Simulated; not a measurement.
AlGa3N4 (8 atoms in the cell), run with an electronic-structure code.

```
crystal:
  lattice:
    - [4.4653444527, 0.0, 0.0]
    - [0.0, 4.4653444527, 0.0]
    - [0.0, 0.0, 4.4653444527]
  atoms:
    - { symbol: Al, position: [0.0, 0.0, 0.0] }
    - { symbol: Ga, position: [0.5, 0.5, 0.0] }
    - { symbol: Ga, position: [0.5, 0.0, 0.5] }
    - { symbol: Ga, position: [0.0, 0.5, 0.5] }
    - { symbol: "N", position: [0.7553510552, 0.7553510552, 0.2446489448] }
    - { symbol: "N", position: [0.7553510552, 0.2446489448, 0.7553510552] }
    - { symbol: "N", position: [0.2446489448, 0.7553510552, 0.7553510552] }
    - { symbol: "N", position: [0.2446489448, 0.2446489448, 0.2446489448] }
basis:
  ecutwfc: 500
kpoints:
  mp_grid: { grid: [6, 6, 6] }
hamiltonian:
  xc: r2scan
  hubbard: { sites: [{ species: Al, l: p, u_eff: 40.0 }] }
scf:
  occupations: { method: gaussian, width: 0.02 }
  max_iter: 80
output:
  forces: true
  eigenvalues: true
  stress: true
```

Run as:
```bash
dft run input.yaml --threads 2 --pin off --max-ram 5120MiB --backend cpu --events-out ev --progress --plain --runs-dir out
```

How does the iteration go?

It converged, after 9 iterations. The residual falls at every step. The input holds a fault (an enormous or negative U). The SCF closed all the same, which doesn't make the results meaningful for the real system.

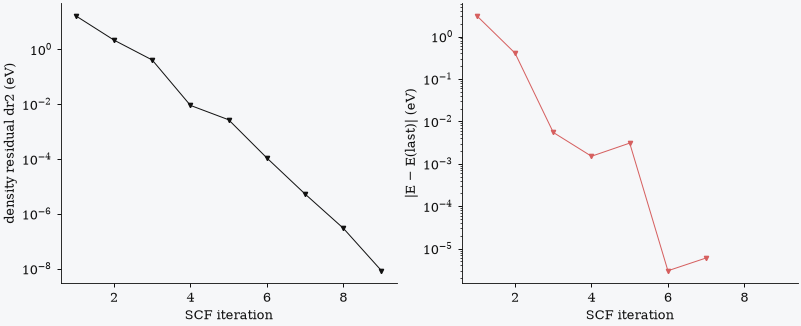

SCF iterations of a calculation: density residual dr2, distance of the Harris–Foulkes energy from its last value. Energy differences below 3 × 10⁻⁶ eV aren't drawn.
